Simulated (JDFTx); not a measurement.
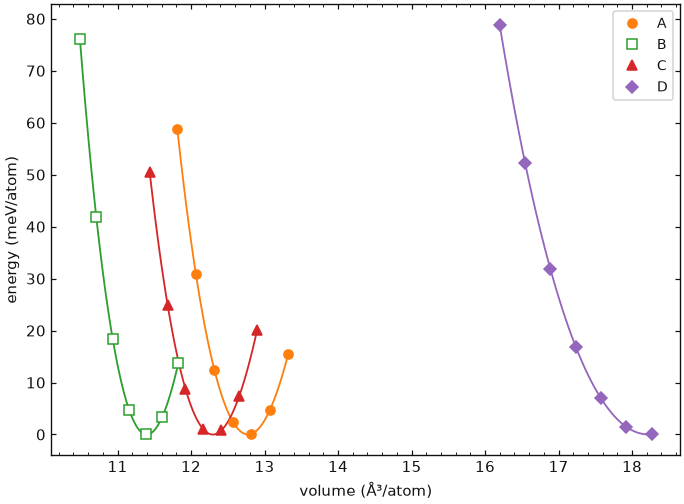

The picture above shows the energy against volume, with one curve for each compound, for HfC, NbC, ScS and ZrN (all in space group Fm-3m (No. 225)). The labels are replaced by letters.

How it was computed, with JDFTx 1.7.0 (patched build): plane-wave DFT, no spin polarisation; energies at scaled volumes of the given cell, shape and fractions fixed, counted from the fit's minimum, third-order Birch-Murnaghan fit. Level: RPBE.

```json
{"setting": "occupations", "value": "Fermi–Dirac"}
{"setting": "smearing width", "value": "0.05 eV"}
{"setting": "potentials", "value": "PseudoDojo SR PBE 0.5 standard"}
```

> Which letter stands for which compound?

A: HfC; B: NbC; C: ZrN; D: ScS.

Keep in mind: the fit and the printed pressures may not fully agree, or the minimum may lie near the end of the range (ScS).
